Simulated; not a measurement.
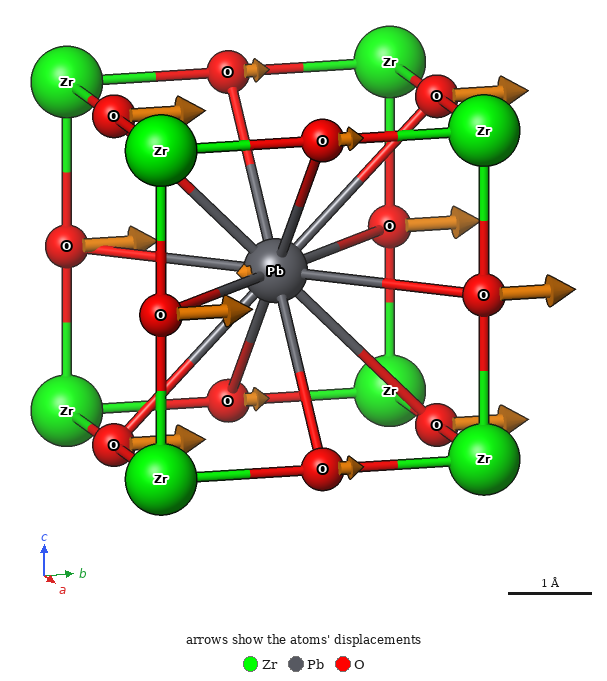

The lowest optical mode of crystalline ZrPbO₃ relaxed at 18 GPa, space group Pm-3m (No. 221), at the zone centre. Displacements are drawn as orange arrows; their common scale and sign are arbitrary. A ball-and-stick model of the cell of the calculation, seen slightly off an axis.

Computed with DFT PBE, scalar-relativistic, plane waves, PAW. Set-up: plane-wave cutoff 420 eV; k-point mesh 8 × 8 × 8; occupations fixed; target pressure 18 GPa; no spin polarisation.

Frequencies are those without the non-analytic (LO–TO) term.

Is the structure stable against all modes at this point?

No. This is the T₁u mode (triply degenerate; one member of the set is drawn) at 17.4i meV, the lowest optical level, infrared-active by symmetry. The Zr atoms hardly move; the kinetic energy is shared as O 82 %, Pb 18 %. The frequency is imaginary, so the structure is unstable against this distortion. Freezing in the drawn pattern lowers the space group from Pm-3m to P4mm (No. 99). Its infrared intensity is 87 (D/Å)²/amu for the set. In all, 2 levels are unstable: T₁u 141i cm⁻¹, T₂u 50i cm⁻¹.

Timing: the PBE phonon run behind this needed 79 s on one thread of AMD EPYC 9R45 (Zen 5), with a peak memory of 1.6 GiB. Command: `dft run input.yaml --threads 1 --pin off --max-ram 3072MiB --backend cpu --events-out ev --progress --plain --runs-dir out`. The host was shared, and the program was a development build.
